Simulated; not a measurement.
**What a change does: density-of-states calculation on GdBr**

System: GdBr (P-3m1, 4 atoms in the cell).
Method of the first run: DFT PBE0 form with exact-exchange fraction 0.2, scalar-relativistic, plane waves, PAW, spin-polarised.

The structure derives from a Materials Project entry. Text and figures count atoms from 1; the logs count them from 0 in places.

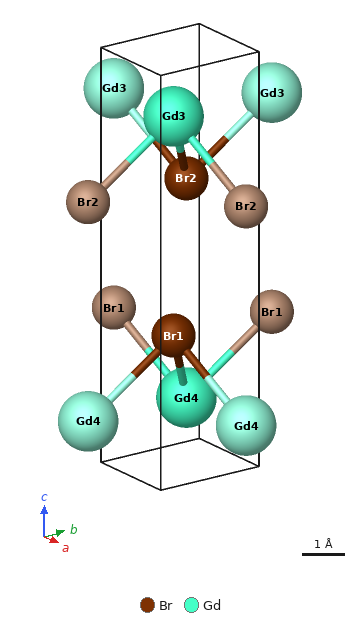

Figure 1. The input geometry (ball-and-stick view of the cell of the calculation, seen slightly off an axis; neighbours outside the cell are drawn fainter; atoms are numbered from 1 in the order of the input). Near neighbours in the crystal (not all of them lie inside the picture): Br has 3 Gd at 2.95 Å; Gd has 3 Br at 2.95 Å.

Input file, the first run:
```yaml
crystal:
  lattice:
    - [3.8441865352, 0.0, 0.0]
    - [-1.9220932676, 3.3291631964, 0.0]
    - [0.0, 0.0, 10.1785255646]
  atoms:
    - { symbol: Br, position: [0.6666666667, 0.3333333333, 0.3312600317] }
    - { symbol: Br, position: [0.3333333333, 0.6666666667, 0.6687399683] }
    - { symbol: Gd, position: [0.6666666667, 0.3333333333, 0.8597866144], spin: 8.08 }
    - { symbol: Gd, position: [0.3333333333, 0.6666666667, 0.1402133856], spin: 8.08 }
basis:
  ecutwfc: 420
  ecutrho_ratio: 4
kpoints:
  mp_grid: { grid: [6, 6, 2] }
hamiltonian:
  xc: { exchange: pbe, correlation: pbe, exx: { coeff: 0.2 } }
scf:
  occupations: { method: gaussian, width: 0.05 }
  n_extra_bands: 22
output:
  forces: true
  stress: true
  eigenvalues: true
  populations: true
  hubbard: { sites: [{ species: Gd, l: f }] }
  dos: { projected: true, de: 0.02 }
magnetization:
  spin_polarized: true
checkpoint:
  read: start.run
  write: ck
  compress: false
  write_wavefunctions: false
  write_every: 100000
```

Launched with:
```bash
dft run input.yaml --threads 4 --pin off --max-ram 6144MiB --backend cpu --events-out ev --progress --plain --runs-dir out
```

Hardware: 4 threads of Arm Neoverse V1, 24 GiB of memory available, shared host.

Output, shortened to warnings, some set-up lines, iterations and results (the first run):
```
Warning: output.stress: scf.convergence.dr2_threshold = 1e-7 eV (the SCF's general default) is looser than the 4e-10 eV advised for a printed stress (1e-10 eV for each atom of the cell: 4). What an SCF threshold leaves in a stress goes as its square root, and in the free energy as the threshold itself, and one threshold admits the most on a small cell: of the crystals measured, under no hybrid …
Warning: output.stress: scf.exx.energy_threshold = 1e-6 eV is looser than the 4e-8 eV advised for a stress under a hybrid functional (1e-8 eV for each atom of the cell: 4). Every SCF of the exchange loop can meet its threshold on dr2 while the loop round them stops early: no threshold on dr2 bounds what that leaves in the stress. Set scf.exx.energy_threshold to 4e-8 eV or tighter. The threshold …
Warning: checkpoint.read: hamiltonian.xc differs: saved pbe, current {"exchange":"pbe","correlation":"pbe","exx":{"coeff":0.2,"omega":null}}; the SCF iterates under this deck's functional from the saved state
Warning: checkpoint.read: the saved state's DFT+U term is not this run's: `term`: saved present, current none. As far as this difference goes, the run starts from the state without its orbitals and occupation matrices. It converges under its own deck, and can end on the saved state's solution where another lies lower in energy: compare its result with that of a run that reads no state
Basis set: ecut = 420 eV, 2519 PW (Γ), exchange–correlation on 54×54×144 points (8 copies of the dense FFT grid, shifted against one another)
Symmetry: 12 space group operations
k-points: 14 of 72
Initial density: read from a saved state, or passed on in memory by an earlier SCF of this step, an earlier step, the calling program or the single point that the run made first
[...]
SCF iter   1: F=—  HF=-24239.886235 eV  |F-HF|=—  |Δ(HF+E_count)|=         —  Δρ=4.77e-3 (↑4.77e-3 ↓3.91e-3)  dr2=1.73e-1  dr2_m=1.98e-3  M=15.919 μB ∫|m|=15.978 μB  β_m=0.30 …
SCF iter   2: F=—  HF=-24239.839110 eV  |F-HF|=—  |Δ(HF+E_count)|=   4.71e-2  Δρ=1.84e-3 (↑1.84e-3 ↓1.72e-3)  dr2=1.37e-1  dr2_m=7.18e-4  M=15.927 μB ∫|m|=15.988 μB  β_m=0.36 …
SCF iter   3: F=—  HF=-24239.835881 eV  |F-HF|=—  |Δ(HF+E_count)|=   3.23e-3  Δρ=9.35e-4 (↑9.35e-4 ↓9.00e-4)  dr2=1.39e-1  dr2_m=2.35e-4  M=15.934 μB ∫|m|=15.994 μB  β_m=0.68 …
SCF iter   4: F=—  HF=-24239.835477 eV  |F-HF|=—  |Δ(HF+E_count)|=   4.04e-4  Δρ=1.41e-4 (↑8.10e-5 ↓1.41e-4)  dr2=1.36e-1  dr2_m=2.54e-6  M=15.942 μB ∫|m|=16.002 μB  β_m=0.81 …
SCF iter   5: F=—  HF=-24239.835450 eV  |F-HF|=—  |Δ(HF+E_count)|=   2.72e-5  Δρ=4.81e-5 (↑4.77e-5 ↓4.81e-5)  dr2=3.44e-5  dr2_m=1.59e-7  M=15.943 μB ∫|m|=16.003 μB  β_m=0.91 …
[... 30 lines ...]
SCF 4 converged in 11 iterations: F = -24240.450599 eV  dr2 = 4.03e-10
SCF iter   1: F=—  HF=-24240.450599 eV  |F-HF|=—  |Δ(HF+E_count)|=         —  Δρ=4.31e-7 (↑4.19e-7 ↓4.31e-7)  dr2=8.92e-10  dr2_m=1.57e-10  M=15.972 μB ∫|m|=16.058 μB  …
SCF iter   2: F=—  HF=-24240.450599 eV  |F-HF|=—  |Δ(HF+E_count)|=   1.94e-9  Δρ=4.56e-7 (↑4.56e-7 ↓3.83e-7)  dr2=2.45e-10  dr2_m=1.61e-10  M=15.972 μB ∫|m|=16.058 μB  …
SCF iter   3: F=-24240.450599 eV  HF=-24240.450599 eV  |F-HF|=1.13e-10  |Δ(HF+E_count)|=  3.06e-10  Δρ=2.83e-7 (↑2.75e-7 ↓2.83e-7)  dr2=6.20e-11  dr2_m=7.68e-11  M=15.972 μB …
SCF 5 converged in 3 iterations: F = -24240.450599 eV  dr2 = 6.20e-11
  Residual-converged pass: ⟨swp⟩=3.5  Hψ=2760  notcnv=0  max |occ|·‖R‖ = 2.7e-7 eV (tolerance 2.7e-7 eV)  dr2=6.07e-11  dr2_m=7.95e-11  dr2_onsite=5.52e-11  max |Δocc| = 4.4e-15
hybrid outer 5: dexx = +2.299e-9 eV, tail = 4.26e-10 eV, Δε = 2.42e-4 eV (about 3.79e-5 eV left of the loop's levels), ΔF = 7.97e-4 eV/Å (tail 4.03e-4)
this state was not tested for a lower state beside it, because the functional holds exact exchange (a hybrid, or Hartree-Fock), whose exchange loop this test does not read (fock_operator); the stability check (scf.self_checks: high) cannot read this state: a pseudopotential is PAW: the check reads …
hybrid SCF converged: 5 outer / 35 inner (+0 warm-up), last move |dexx| = 2.30e-9 eV, tail = 4.26e-10 eV
Magnetization: 15.9722 μB (32.9861 up, 17.0139 down)
Absolute magnetization: 16.0577 μB (∫|ρ↑−ρ↓|, with the PAW one-centre terms)
Spin contamination: 0.0268 ħ² per cell (⟨S²⟩ above its minimum at these occupations)
Per-site moments (μB) at R_I (Å): [(0.002290756240058133, 1.2172097215759778), (0.0022907562400573235, 1.217209721575978), (7.348544430953085, 1.217209721575978), (7.348544430953087, 1.2172097215759778)]
Free energy (F): -24240.450599 eV
Frozen-core exchange: fock
Harris-Foulkes:  -24240.450599 eV  (|F-HF|=1.13e-10)
Internal energy: -24240.449834 eV  (E = F + TS)
E sigma→0 (E₀):  -24240.450216 eV
Entropy (-TS):   -0.000764 eV (-0.191 meV/atom)
Fermi energy:    8.913212 eV
--- Per-component energies (eV) ---
  E_band       = -308.175822
  E_kinetic    = 1069.337163
  E_local      = -6618.744738  (includes V_loc(G=0)·N_el)
  E_nonlocal   = 711.508018
  E_hartree    = 2778.444749
  E_xc         = -810.533542
  E_vxc        = -582.703698  (∫ρ·V_xc dr)
  E_exx        = -130.633368  (= α·E_x^exact, valence–valence)
  E_paw        = -17446.446967  (= ΣΔE_a)
  E_vpaw       = -183.195338  (= ΣTr[D̂ρ^β])
  E_aug_tail   = 0.000000  (compensation charges beyond the density's cutoff)
  E_ewald      = -3793.480686
  E_core_change = 0.099538  (= ΣΔE_core)
  E_smearing   = -0.000764  (= −TS)
  E_closure    = 0.000000  (closes the sum)
  Σ components = -24240.450599   (vs F -24240.450599, Δ=0.00e0)
--- Forces (eV/Å), atoms counted from 1 ---
  atom   1  Br    -0.00000000    -0.00000000    -0.09823622
  atom   2  Br     0.00000000     0.00000000     0.09823622
  atom   3  Gd     0.00000000     0.00000000    -0.07601747
  atom   4  Gd     0.00000000    -0.00000000     0.07601747
  max |Σ_I F_I| component: 2.31e-17 eV/Å
--- Stress (GPa, compression-positive) ---
        0.368763       0.000000       0.000000
       -0.000000       0.368763      -0.000000
       -0.000000      -0.000000       0.130191
  P = ⅓ Tr σ = 0.2892 GPa (2.892 kbar)
[...]
```

The second run used a changed input.

The two runs side by side:

| quantity | the first run | the second run |
| --- | --- | --- |
| outcome | converged | converged |
| free energy per atom (eV) | −6060.1126 | −6059.4917 |
| gap on the mesh (eV) | 0.00 | 0.00 |
| net moment of the cell (μB) | 15.97 | 15.97 |
| absolute moment of the cell (μB) | 16.06 | 16.04 |
| pressure (GPa) | 0.29 | 0.38 |
| largest force (eV/Å) | 0.098 | 0.076 |
| irreducible k-points | 14 | 14 |
| plane waves at Γ | 2519 | 2519 |
| wall time (shared host) | 96 s | 96 s |

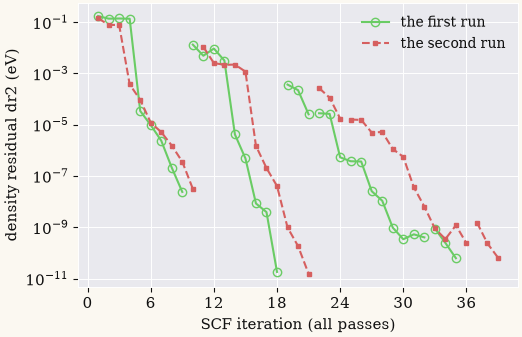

Figure 2. Convergence of the two runs: density residual dr2 against the SCF iteration. A break in a curve parts two SCF passes. The first run takes 35 iterations in all, and the second run takes 39.

What was changed in the input?

The change (lines with − go, lines with + come):
```diff
-  xc: { exchange: pbe, correlation: pbe, exx: { coeff: 0.2 } }
+  xc: { exchange: pbe, correlation: pbe, exx: { coeff: 0.1 } }
```

The total energies belong to different methods, so their difference says nothing on which is more stable or more accurate. The largest force goes from 0.098 to 0.076 eV/Å.

Output, shortened to warnings, some set-up lines, iterations and results (the second run):
```
Warning: output.stress: scf.convergence.dr2_threshold = 1e-7 eV (the SCF's general default) is looser than the 4e-10 eV advised for a printed stress (1e-10 eV for each atom of the cell: 4). What an SCF threshold leaves in a stress goes as its square root, and in the free energy as the threshold itself, and one threshold admits the most on a small cell: of the crystals measured, under no hybrid …
Warning: output.stress: scf.exx.energy_threshold = 1e-6 eV is looser than the 4e-8 eV advised for a stress under a hybrid functional (1e-8 eV for each atom of the cell: 4). Every SCF of the exchange loop can meet its threshold on dr2 while the loop round them stops early: no threshold on dr2 bounds what that leaves in the stress. Set scf.exx.energy_threshold to 4e-8 eV or tighter. The threshold …
Warning: checkpoint.read: hamiltonian.xc differs: saved pbe, current {"exchange":"pbe","correlation":"pbe","exx":{"coeff":0.1,"omega":null}}; the SCF iterates under this deck's functional from the saved state
Warning: checkpoint.read: the saved state's DFT+U term is not this run's: `term`: saved present, current none. As far as this difference goes, the run starts from the state without its orbitals and occupation matrices. It converges under its own deck, and can end on the saved state's solution where another lies lower in energy: compare its result with that of a run that reads no state
Basis set: ecut = 420 eV, 2519 PW (Γ), exchange–correlation on 54×54×144 points (8 copies of the dense FFT grid, shifted against one another)
Symmetry: 12 space group operations
k-points: 14 of 72
Initial density: read from a saved state, or passed on in memory by an earlier SCF of this step, an earlier step, the calling program or the single point that the run made first
[...]
SCF iter   1: F=—  HF=-24237.744237 eV  |F-HF|=—  |Δ(HF+E_count)|=         —  Δρ=7.32e-3 (↑2.84e-3 ↓7.32e-3)  dr2=1.42e-1  dr2_m=9.13e-3  M=15.783 μB ∫|m|=15.840 μB  β_m=0.30 …
SCF iter   2: F=—  HF=-24237.710211 eV  |F-HF|=—  |Δ(HF+E_count)|=   3.40e-2  Δρ=2.46e-3 (↑9.57e-4 ↓2.46e-3)  dr2=7.86e-2  dr2_m=1.61e-3  M=15.856 μB ∫|m|=15.912 μB  β_m=0.34 …
SCF iter   3: F=—  HF=-24237.709407 eV  |F-HF|=—  |Δ(HF+E_count)|=   8.04e-4  Δρ=1.31e-3 (↑6.12e-4 ↓1.31e-3)  dr2=7.73e-2  dr2_m=4.97e-4  M=15.871 μB ∫|m|=15.926 μB  β_m=0.66 …
SCF iter   4: F=—  HF=-24237.709603 eV  |F-HF|=—  |Δ(HF+E_count)|=   1.96e-4  Δρ=3.53e-4 (↑2.97e-4 ↓3.53e-4)  dr2=3.73e-4  dr2_m=1.91e-5  M=15.896 μB ∫|m|=15.949 μB  β_m=0.71 …
SCF iter   5: F=—  HF=-24237.709583 eV  |F-HF|=—  |Δ(HF+E_count)|=   1.99e-5  Δρ=1.70e-4 (↑1.30e-4 ↓1.70e-4)  dr2=9.41e-5  dr2_m=7.21e-6  M=15.898 μB ∫|m|=15.952 μB  β_m=0.85 …
[... 34 lines ...]
SCF 4 converged in 12 iterations: F = -24237.966837 eV  dr2 = 2.38e-10
SCF iter   1: F=—  HF=-24237.966836 eV  |F-HF|=—  |Δ(HF+E_count)|=         —  Δρ=6.27e-7 (↑6.27e-7 ↓3.05e-7)  dr2=1.53e-9  dr2_m=2.22e-10  M=15.970 μB ∫|m|=16.040 μB  …
SCF iter   2: F=—  HF=-24237.966836 eV  |F-HF|=—  |Δ(HF+E_count)|=   3.27e-9  Δρ=4.48e-7 (↑4.48e-7 ↓3.45e-7)  dr2=2.33e-10  dr2_m=1.67e-10  M=15.970 μB ∫|m|=16.040 μB  …
SCF iter   3: F=-24237.966836 eV  HF=-24237.966836 eV  |F-HF|=1.64e-10  |Δ(HF+E_count)|=  7.09e-10  Δρ=3.00e-7 (↑3.00e-7 ↓2.54e-7)  dr2=6.52e-11  dr2_m=8.29e-11  M=15.970 μB …
SCF 5 converged in 3 iterations: F = -24237.966836 eV  dr2 = 6.52e-11
  Residual-converged pass: ⟨swp⟩=3.6  Hψ=2679  notcnv=0  max |occ|·‖R‖ = 2.7e-7 eV (tolerance 2.7e-7 eV)  dr2=6.53e-11  dr2_m=8.56e-11  dr2_onsite=3.81e-11  max |Δocc| = 6.5e-14
hybrid outer 5: dexx = +5.381e-9 eV, tail = 4.71e-10 eV, Δε = 4.67e-4 eV (about 1.15e-4 eV left of the loop's levels), ΔF = 3.84e-4 eV/Å (tail 2.74e-4)
this state was not tested for a lower state beside it, because the functional holds exact exchange (a hybrid, or Hartree-Fock), whose exchange loop this test does not read (fock_operator); the stability check (scf.self_checks: high) cannot read this state: a pseudopotential is PAW: the check reads …
hybrid SCF converged: 5 outer / 39 inner (+0 warm-up), last move |dexx| = 5.38e-9 eV, tail = 4.71e-10 eV
Magnetization: 15.9704 μB (32.9852 up, 17.0148 down)
Absolute magnetization: 16.0403 μB (∫|ρ↑−ρ↓|, with the PAW one-centre terms)
Spin contamination: 0.0266 ħ² per cell (⟨S²⟩ above its minimum at these occupations)
Per-site moments (μB) at R_I (Å): [(0.0068210294911154115, 1.2172097215759778), (0.006821029491115015, 1.217209721575978), (7.338510706003596, 1.217209721575978), (7.338510706003595, 1.2172097215759778)]
Free energy (F): -24237.966836 eV
Frozen-core exchange: fock
Harris-Foulkes:  -24237.966836 eV  (|F-HF|=1.64e-10)
Internal energy: -24237.965969 eV  (E = F + TS)
E sigma→0 (E₀):  -24237.966403 eV
Entropy (-TS):   -0.000867 eV (-0.217 meV/atom)
Fermi energy:    8.823703 eV
--- Per-component energies (eV) ---
  E_band       = -260.752483
  E_kinetic    = 1072.076464
  E_local      = -6623.248313  (includes V_loc(G=0)·N_el)
  E_nonlocal   = 712.253089
  E_hartree    = 2781.239002
  E_xc         = -903.667864
  E_vxc        = -648.638060  (∫ρ·V_xc dr)
  E_exx        = -65.200855  (= α·E_x^exact, valence–valence)
  E_paw        = -17417.991250  (= ΣΔE_a)
  E_vpaw       = -205.272300  (= ΣTr[D̂ρ^β])
  E_aug_tail   = -0.000000  (compensation charges beyond the density's cutoff)
  E_ewald      = -3793.480686
  E_core_change = 0.054443  (= ΣΔE_core)
  E_smearing   = -0.000867  (= −TS)
  E_closure    = -0.000000  (closes the sum)
  Σ components = -24237.966836   (vs F -24237.966836, Δ=0.00e0)
--- Forces (eV/Å), atoms counted from 1 ---
  atom   1  Br    -0.00000000    -0.00000000    -0.07646798
  atom   2  Br     0.00000000     0.00000000     0.07646798
  atom   3  Gd    -0.00000000     0.00000000    -0.06345684
  atom   4  Gd    -0.00000000    -0.00000000     0.06345684
  max |Σ_I F_I| component: 1.39e-17 eV/Å
--- Stress (GPa, compression-positive) ---
        0.414405      -0.000000       0.000000
        0.000000       0.414405      -0.000000
       -0.000000      -0.000000       0.318483
  P = ⅓ Tr σ = 0.3824 GPa (3.824 kbar)
[...]
```

For both runs: Warnings: no lower state was ruled out; the exchange loop's threshold is looser than advised for the stress; the SCF threshold is looser than advised for the printed stress.
